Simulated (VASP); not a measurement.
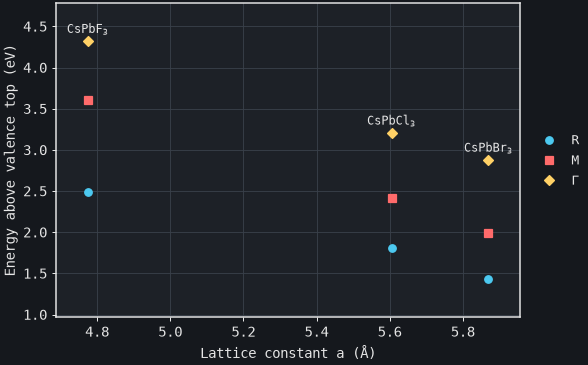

Lowest conduction level at each named k point, counted from the valence-band top at R, for three cubic perovskite-type crystals against the lattice constant, each in its database cell. All by VASP with PBEsol, without spin-orbit coupling, no moments; potentials: VASP PAW PBE potentials, release 64 (Cs_sv, Pb_d, F) (CsPbF$_{3}$); VASP PAW PBE potentials, release 64 (Pb_d, Cs_sv, Cl) (CsPbCl$_{3}$); VASP PAW PBE potentials, release 64 (Cs_sv, Pb_d, Br) (CsPbBr$_{3}$).

How does the value at Γ change from F to Br?

Answer. CsPbF$_{3}$ 4.32, CsPbCl$_{3}$ 3.20 and CsPbBr$_{3}$ 2.87 eV: it falls at each step to the heavier element.

With the valence top at R, which of these have their lowest conduction level there too?

Answer. CsPbF$_{3}$, CsPbCl$_{3}$ and CsPbBr$_{3}$ (direct among these points).

| compound | a (Å) | k mesh | R (eV) | M (eV) | Γ (eV) |
| --- | --- | --- | --- | --- | --- |
| CsPbF$_{3}$ | 4.775 | 4×4×4 | 2.49 | 3.61 | 4.32 |
| CsPbCl$_{3}$ | 5.605 | 6×6×6 | 1.81 | 2.41 | 3.20 |
| CsPbBr$_{3}$ | 5.870 | 6×6×6 | 1.43 | 2.00 | 2.87 |

The PAW data sets were made with another functional. Spin-orbit coupling is left out, which matters for Pb and Br. CsPbF$_{3}$: the cell was derived from a database entry in an earlier step, so it needn't be the measured one. CsPbCl$_{3}$: CsPbCl3 is cubic only at high temperature; at room temperature it is distorted. CsPbBr$_{3}$: CsPbBr3 is cubic only at high temperature; at room temperature it is distorted. The cell was derived from a database entry in an earlier step, so it needn't be the measured one. The cells aren't all at rest for this functional, so they lie at different pressures.

Wall times with 5 atoms in the input: PBEsol single point (2 runs), 45 to 64 s each on one MPI rank; PBEsol band structure, 93 s on 2 MPI ranks. They ran on Intel Xeon 6975P-C (Granite Rapids) or Intel Xeon Platinum 8259CL (Skylake/Cascade Lake). Launch command of the longest: `mpirun -np 2 vasp_std > vasp.out`. The times give a sense of scale, and aren't a controlled comparison. The hosts were shared with other jobs.
